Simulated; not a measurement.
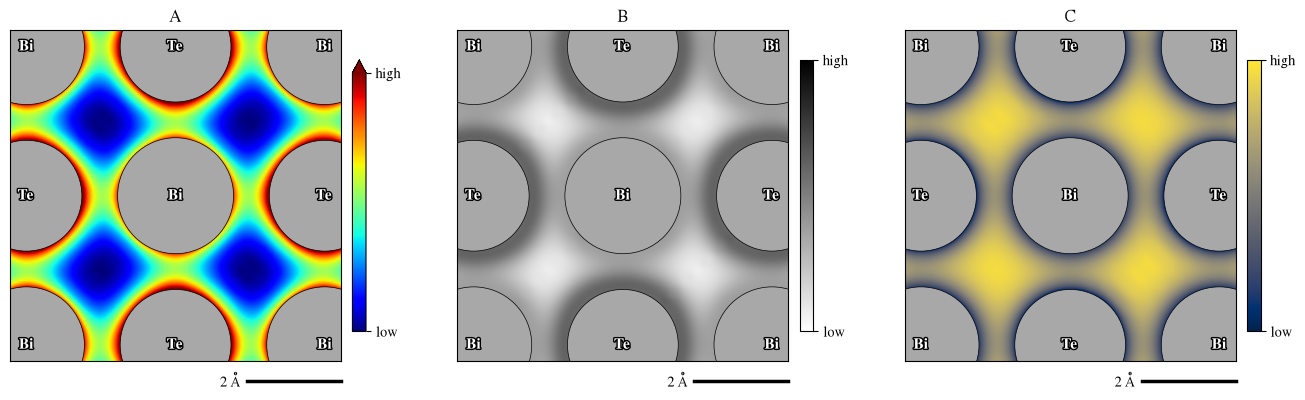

BiTe: 3 fields on the (100) plane of the conventional cell, with unlabelled colour scales. Grey discs cover the atomic cores.

Space group Fm-3m; computed pressure about 4 GPa in this cell; computed without spin polarisation.

Theory: DFT PBE, scalar-relativistic, plane waves, PAW.

**Match the panels to the quantities (electron localisation function, electrostatic potential energy of an electron and valence pseudo-density).**

Panel A: valence pseudo-density. Panel B: electron localisation function. Panel C: electrostatic potential energy of an electron (low next to the atoms, rising into the space between them). From the grid: Bi–Te (3.17 Å): the density is about 0.24 e/Å³ at the midpoint; the ELF peaks at about 0.60 in the valence shell of Te, 1.2 Å from its nucleus, and drops to about 0.40 between the two atoms.

The run behind this (2 atoms in its input) took 19 s on one thread of Arm Neoverse V2, with a peak memory of 0.4 GiB. The host was shared, so the time is rough. The program was a development build.
